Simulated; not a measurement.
# Field-gradient calculation, with input and output: Zr7TiO16 (part 1 of 2)

The run: field-gradient calculation of Zr7TiO16 (defect cell, 24 atoms in the cell). Method and program: DFT, PBE, plane-wave PAW, default files, scalar-relativistic, no spin polarisation.

The structure derives from an entry of the Crystallography Open Database. It belongs to a series of runs on one base structure; here: Ti on a Zr site, charge +0, host positions. Figures and captions count atoms from 1; the log counts them from 0 in places.

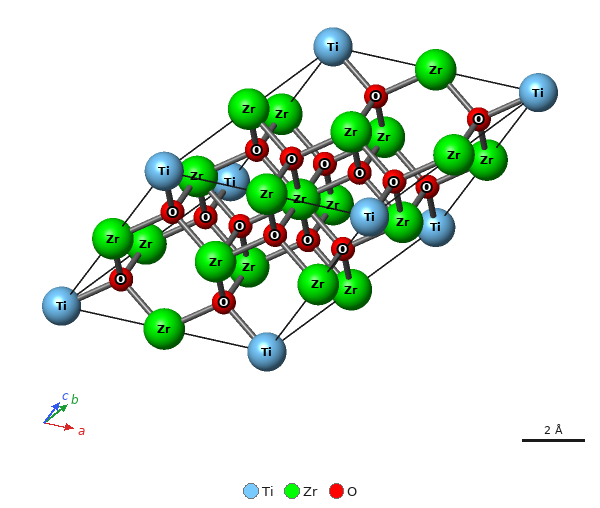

The input geometry (ball-and-stick view of the cell of the calculation, seen at an oblique angle). Near neighbours in the crystal (not all of them lie inside the picture): Ti has 8 O at 2.20 Å; Zr has 8 O at 2.20 Å; O has 1 Ti at 2.20 Å and 3 Zr at 2.20 Å; O has 4 Zr at 2.20 Å.

Summary

```csv
quantity,value
outcome,converged
electrons treated,192
free energy,−40904.0115 eV
Fermi energy,12.838 eV
gap on the k-point mesh,1.57 eV
pressure,2.62 GPa
field gradient V_zz (10²¹ V/m²),"Ti 0.0000, Zr −0.39, Zr −0.39, Zr −0.39, Zr −0.39, Zr −0.39, Zr −0.39, Zr 0.0000 (the first 8 of 24 sites)"
largest force (length of the vector),0.897 eV/Å
hardware,"1 thread of Arm Neoverse V2, 24 GiB of memory available, shared host"
wall time,18 s
peak memory,0.66 GiB
```

Warnings of the run: the field gradients leave out spin–orbit coupling.

Input
```yaml
crystal:
  lattice:
    - [0.0, 5.07, 5.07]
    - [5.07, 0.0, 5.07]
    - [5.07, 5.07, 0.0]
  atoms:
    - { symbol: Ti, position: [0.0, 0.0, 0.0] }
    - { symbol: Zr, position: [0.0, 0.0, 0.5] }
    - { symbol: Zr, position: [0.0, 0.5, 0.0] }
    - { symbol: Zr, position: [0.0, 0.5, 0.5] }
    - { symbol: Zr, position: [0.5, 0.0, 0.0] }
    - { symbol: Zr, position: [0.5, 0.0, 0.5] }
    - { symbol: Zr, position: [0.5, 0.5, 0.0] }
    - { symbol: Zr, position: [0.5, 0.5, 0.5] }
    - { symbol: O, position: [0.125, 0.125, 0.125] }
    - { symbol: O, position: [0.125, 0.125, 0.625] }
    - { symbol: O, position: [0.125, 0.625, 0.125] }
    - { symbol: O, position: [0.125, 0.625, 0.625] }
    - { symbol: O, position: [0.625, 0.125, 0.125] }
    - { symbol: O, position: [0.625, 0.125, 0.625] }
    - { symbol: O, position: [0.625, 0.625, 0.125] }
    - { symbol: O, position: [0.625, 0.625, 0.625] }
    - { symbol: O, position: [0.375, 0.375, 0.375] }
    - { symbol: O, position: [0.375, 0.375, 0.875] }
    - { symbol: O, position: [0.375, 0.875, 0.375] }
    - { symbol: O, position: [0.375, 0.875, 0.875] }
    - { symbol: O, position: [0.875, 0.375, 0.375] }
    - { symbol: O, position: [0.875, 0.375, 0.875] }
    - { symbol: O, position: [0.875, 0.875, 0.375] }
    - { symbol: O, position: [0.875, 0.875, 0.875] }
kpoints:
  mp_grid: { grid: [3, 3, 3] }
scf:
  occupations: { method: fermi_dirac, width: 0.01 }
hamiltonian:
  xc: pbe
  pseudopotentials: { kind: paw }
output:
  forces: true
  stress: true
  populations: true
  efg:
    quadrupole_moments_barn: { Ti: 0.247, Zr: -0.176, O: -0.02558 }
    contact_densities: true
```

Command:
```bash
dft run input.yaml --threads 1 --pin off --max-ram 2560MiB --backend cpu --events-out ev --progress --plain --runs-dir out
```

What the program printed
```
Zr: output.efg is read without spin–orbit coupling, which moves field gradients at and beside such atoms by some per cent and up to a factor of two; PAW files take it under magnetization.noncollinear and magnetization.spin_orbit
Engine: dft, aarch64-unknown-linux-gnu
Pseudopotentials: kind: paw
Pseudopotential: Ti, paw, valence charge 12, recommended cutoff 420 eV (normal), Ti.paw
Pseudopotential: Zr, paw, valence charge 12, recommended cutoff 420 eV (normal), Zr.paw
Pseudopotential: O, paw, valence charge 6, recommended cutoff 420 eV (normal), O.paw
Functional definition: PBE
  parameter kappa = 0.804
  parameter beta = 0.06672455060314922
  exchange = pbe_x(kappa = kappa, mu = beta*pi^2/3)
  correlation = pbe_c(beta = beta)
Crystal: 24 atoms, lattice volume = 260.648 Å³
Basis set: ecut = 420 eV, 5029 PW (Γ), exchange–correlation on 96×96×96 points (8 copies of the dense FFT grid, shifted against one another)
Bands: 120, of which v1, the nominal top of the filled ones, is band 96 counted from 1 (95 counted from 0)
Symmetry: 48 space group operations
Space group: Fm-3m (ITA 225), of the structure as read, at distance tolerance 6.4e-5 Å
k-points: 4 of 27
Non-local potential: Ti, projectors of the file, l = 0: 3, l = 1: 2, l = 2: 3, l = 3: 1
Non-local potential: Zr, projectors of the file, l = 0: 3, l = 1: 2, l = 2: 2, l = 3: 2
Non-local potential: O, projectors of the file, l = 0: 2, l = 1: 2, l = 2: 1
PAW form: soft (Blöchl's): semilocal exchange-correlation on the pseudo side does not see the compensation charge
PAW one-centre angular grid: Ti, 590 points (default); XC on 64 Gauss nodes
PAW one-centre angular grid: Zr, 590 points (default); XC on 64 Gauss nodes
PAW one-centre angular grid: O, 110 points (default); XC on 64 Gauss nodes
Initial density: superposition of atomic densities (neutral atoms: chi_scale 0, normalization atom), corrected by the library's trained network
Initial wavefunctions: pseudopotential atomic-orbital guess
Functional: x = pbe(κ = 0.804, μ = 0.2195149727645171), c = pbe(β = 0.06672455060314922)
SCF iter   1: F=—  HF=-40904.017119 eV  |F-HF|=—  |Δ(HF+E_count)|=         —  Δρ=3.03e-3  dr2=3.31e-2  ethr=1.77e-3  ⟨swp⟩=5.8  Hψ=1704  notcnv=0  defer=23
preconditioner: auto → Resta (q_TF=auto, 2.593 Å⁻¹)  ε∞=4.7  [insulator: Δε(μ)=1.533 eV  Ē_g=15.576 eV  σ=0.010 eV  W_gap=1.00  n_scr=64 (ndim 8)  ℏωp=30.0 eV  f_vac=0.025  D(μ)=0.00/eV (n_scr^D=0)  ε∞_Penn≈4.7]
SCF iter   2: F=—  HF=-40904.012383 eV  |F-HF|=—  |Δ(HF+E_count)|=   4.74e-3  Δρ=1.75e-3  dr2=8.03e-3  ethr=1.73e-5  ⟨swp⟩=3.0  Hψ=962  notcnv=0  defer=76
SCF iter   3: F=—  HF=-40904.012122 eV  |F-HF|=—  |Δ(HF+E_count)|=   2.61e-4  Δρ=8.29e-4  dr2=1.84e-3  ethr=4.18e-6  ⟨swp⟩=2.0  Hψ=808  notcnv=0  defer=76
SCF iter   4: F=—  HF=-40904.012397 eV  |F-HF|=—  |Δ(HF+E_count)|=   2.74e-4  Δρ=4.40e-4  dr2=4.80e-4  ethr=9.56e-7  ⟨swp⟩=2.0  Hψ=616  notcnv=0  defer=76
SCF iter   5: F=—  HF=-40904.012498 eV  |F-HF|=—  |Δ(HF+E_count)|=   1.02e-4  Δρ=1.33e-4  dr2=5.09e-5  ethr=2.50e-7  ⟨swp⟩=2.0  Hψ=604  notcnv=0  defer=76
SCF iter   6: F=—  HF=-40904.011486 eV  |F-HF|=—  |Δ(HF+E_count)|=   1.01e-3  Δρ=4.79e-5  dr2=8.01e-6  ethr=2.65e-8  ⟨swp⟩=2.0  Hψ=756  notcnv=0  defer=76
SCF iter   7: F=—  HF=-40904.011488 eV  |F-HF|=—  |Δ(HF+E_count)|=   2.44e-6  Δρ=1.94e-5  dr2=1.22e-6  ethr=4.17e-9  ⟨swp⟩=2.0  Hψ=612  notcnv=0  defer=76
SCF iter   8: F=-40904.011489 eV  HF=-40904.011489 eV  |F-HF|=7.14e-8  |Δ(HF+E_count)|=   1.18e-6  Δρ=5.00e-6  dr2=8.37e-8  ethr=5.21e-11  ⟨swp⟩=11.0  Hψ=2193  notcnv=0
SCF 1 converged in 8 iterations: F = -40904.011489 eV  dr2 = 8.37e-8
  greatest PAW one-centre occupation: 0.999 electrons in one spin orbital (limit 2), on the Ti atom at site 0 (counted from 0), in its partial waves of l = 0
```

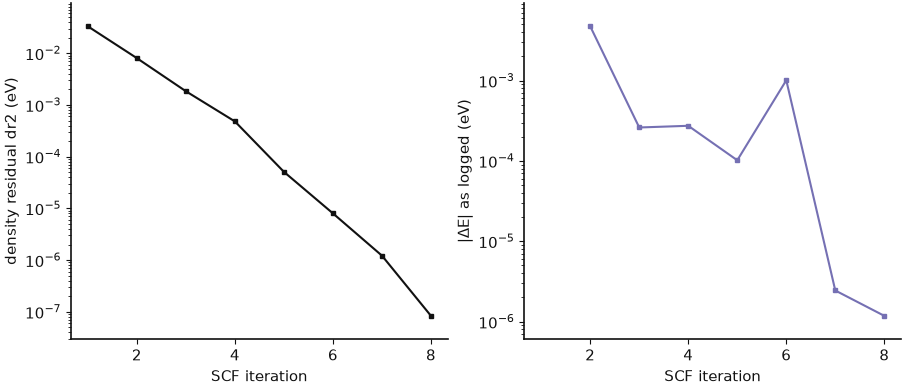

Convergence of the self-consistent field: density residual dr2 and size of the energy change against the SCF iteration. The residual falls at every step.

```
SCF converged after 8 iterations
Free energy (F): -40904.011489 eV
Harris-Foulkes:  -40904.011489 eV  (|F-HF|=7.14e-8)
Internal energy: -40904.011489 eV  (E = F + TS)
E sigma→0 (E₀):  -40904.011489 eV
Fermi energy:    12.838095 eV
--- Per-component energies (eV) ---
  E_band       = -591.738815
  E_kinetic    = 5436.445039
  E_local      = -9351.168214  (includes V_loc(G=0)·N_el)
  E_nonlocal   = 1296.906150
  E_hartree    = 3152.562884
  E_xc         = -2430.921195
  E_vxc        = -2993.069041  (∫ρ·V_xc dr)
  E_paw        = -24241.866181  (= ΣΔE_a)
  E_vpaw       = -1286.021016  (= ΣTr[D̂ρ^β])
  E_aug_tail   = 0.040375  (compensation charges beyond the density's cutoff)
  E_ewald      = -14766.010348
  E_smearing   = -0.000000  (= −TS)
  E_closure    = 0.000000  (closes the sum)
  Σ components = -40904.011489   (vs F -40904.011489, Δ=0.00e0)
--- Forces (eV/Å), atoms counted from 1 ---
  atom   1  Ti    -0.00000000     0.00000000     0.00000000
  atom   2  Zr     0.00000000    -0.00000000     0.00000000
  atom   3  Zr     0.00000000    -0.00000000     0.00000000
  atom   4  Zr     0.00000000    -0.00000000     0.00000000
  atom   5  Zr     0.00000000     0.00000000     0.00000000
  atom   6  Zr     0.00000000    -0.00000000    -0.00000000
  atom   7  Zr     0.00000000    -0.00000000    -0.00000000
  atom   8  Zr     0.00000000    -0.00000000    -0.00000000
  atom   9  O     -0.51773691    -0.51773691    -0.51773691
  atom  10  O      0.51773691     0.51773691    -0.51773691
  atom  11  O      0.51773691    -0.51773691     0.51773691
  atom  12  O      0.04119100    -0.04119100    -0.04119100
  atom  13  O     -0.51773691     0.51773691     0.51773691
  atom  14  O     -0.04119100     0.04119100    -0.04119100
  atom  15  O     -0.04119100    -0.04119100     0.04119100
  atom  16  O      0.04119100     0.04119100     0.04119100
  atom  17  O     -0.04119100    -0.04119100    -0.04119100
  atom  18  O      0.04119100     0.04119100    -0.04119100
  atom  19  O      0.04119100    -0.04119100     0.04119100
  atom  20  O      0.51773691    -0.51773691    -0.51773691
  atom  21  O     -0.04119100     0.04119100     0.04119100
  atom  22  O     -0.51773691     0.51773691    -0.51773691
  atom  23  O     -0.51773691    -0.51773691     0.51773691
  atom  24  O      0.51773691     0.51773691     0.51773691
  max |Σ_I F_I| component: 8.88e-16 eV/Å
--- Stress (GPa, compression-positive) ---
        2.623716      -0.000000       0.000000
        0.000000       2.623716       0.000000
        0.000000      -0.000000       2.623716
  P = ⅓ Tr σ = 2.6237 GPa (26.237 kbar)
--- PAW observables at the nuclei: V_zz in 10²¹ V/m², potentials from the cell's mean, atoms counted from 1 ---
  atom   1  Ti V_zz =    +0.000000   η = 0.0000   by run symmetry: forbidden   C_q = +0.0000 MHz
            electrostatic potential = -2529.202535 V   contact ρ = 56787.244385 e/Å³
  atom   2  Zr V_zz =    -0.388951   η = 0.4869   by run symmetry: allowed   C_q = +1.6552 MHz
            electrostatic potential = -5926.240952 V   contact ρ = 490526.742746 e/Å³
  atom   3  Zr V_zz =    -0.388951   η = 0.4869   by run symmetry: allowed   C_q = +1.6552 MHz
            electrostatic potential = -5926.240952 V   contact ρ = 490526.742746 e/Å³
  atom   4  Zr V_zz =    -0.388951   η = 0.4869   by run symmetry: allowed   C_q = +1.6552 MHz
            electrostatic potential = -5926.240952 V   contact ρ = 490526.742746 e/Å³
  atom   5  Zr V_zz =    -0.388951   η = 0.4869   by run symmetry: allowed   C_q = +1.6552 MHz
            electrostatic potential = -5926.240952 V   contact ρ = 490526.742746 e/Å³
  atom   6  Zr V_zz =    -0.388951   η = 0.4869   by run symmetry: allowed   C_q = +1.6552 MHz
            electrostatic potential = -5926.240952 V   contact ρ = 490526.742746 e/Å³
  atom   7  Zr V_zz =    -0.388951   η = 0.4869   by run symmetry: allowed   C_q = +1.6552 MHz
            electrostatic potential = -5926.240952 V   contact ρ = 490526.742746 e/Å³
  atom   8  Zr V_zz =    -0.000000   η = 0.0000   by run symmetry: forbidden   C_q = +0.0000 MHz
            electrostatic potential = -5926.171848 V   contact ρ = 490526.567628 e/Å³
  atom   9  O  V_zz =    +2.348093   η = 0.0000   by run symmetry: allowed   C_q = -1.4523 MHz
            electrostatic potential = -628.735136 V   contact ρ = 2157.097698 e/Å³
  atom  10  O  V_zz =    +2.348093   η = 0.0000   by run symmetry: allowed   C_q = -1.4523 MHz
            electrostatic potential = -628.735136 V   contact ρ = 2157.097698 e/Å³
  atom  11  O  V_zz =    +2.348093   η = 0.0000   by run symmetry: allowed   C_q = -1.4523 MHz
            electrostatic potential = -628.735136 V   contact ρ = 2157.097698 e/Å³
  atom  12  O  V_zz =    +0.279399   η = 0.0000   by run symmetry: allowed   C_q = -0.1728 MHz
            electrostatic potential = -628.806472 V   contact ρ = 2156.629919 e/Å³
  atom  13  O  V_zz =    +2.348093   η = 0.0000   by run symmetry: allowed   C_q = -1.4523 MHz
            electrostatic potential = -628.735136 V   contact ρ = 2157.097698 e/Å³
  atom  14  O  V_zz =    +0.279399   η = 0.0000   by run symmetry: allowed   C_q = -0.1728 MHz
            electrostatic potential = -628.806472 V   contact ρ = 2156.629919 e/Å³
  atom  15  O  V_zz =    +0.279399   η = 0.0000   by run symmetry: allowed   C_q = -0.1728 MHz
            electrostatic potential = -628.806472 V   contact ρ = 2156.629919 e/Å³
  atom  16  O  V_zz =    +0.279399   η = 0.0000   by run symmetry: allowed   C_q = -0.1728 MHz
            electrostatic potential = -628.806472 V   contact ρ = 2156.629919 e/Å³
  atom  17  O  V_zz =    +0.279399   η = 0.0000   by run symmetry: allowed   C_q = -0.1728 MHz
            electrostatic potential = -628.806472 V   contact ρ = 2156.629919 e/Å³
  atom  18  O  V_zz =    +0.279399   η = 0.0000   by run symmetry: allowed   C_q = -0.1728 MHz
            electrostatic potential = -628.806472 V   contact ρ = 2156.629919 e/Å³
  atom  19  O  V_zz =    +0.279399   η = 0.0000   by run symmetry: allowed   C_q = -0.1728 MHz
            electrostatic potential = -628.806472 V   contact ρ = 2156.629919 e/Å³
  atom  20  O  V_zz =    +2.348093   η = 0.0000   by run symmetry: allowed   C_q = -1.4523 MHz
            electrostatic potential = -628.735136 V   contact ρ = 2157.097698 e/Å³
  atom  21  O  V_zz =    +0.279399   η = 0.0000   by run symmetry: allowed   C_q = -0.1728 MHz
            electrostatic potential = -628.806472 V   contact ρ = 2156.629919 e/Å³
  atom  22  O  V_zz =    +2.348093   η = 0.0000   by run symmetry: allowed   C_q = -1.4523 MHz
            electrostatic potential = -628.735136 V   contact ρ = 2157.097698 e/Å³
  atom  23  O  V_zz =    +2.348093   η = 0.0000   by run symmetry: allowed   C_q = -1.4523 MHz
            electrostatic potential = -628.735136 V   contact ρ = 2157.097698 e/Å³
  atom  24  O  V_zz =    +2.348093   η = 0.0000   by run symmetry: allowed   C_q = -1.4523 MHz
            electrostatic potential = -628.735136 V   contact ρ = 2157.097698 e/Å³
```
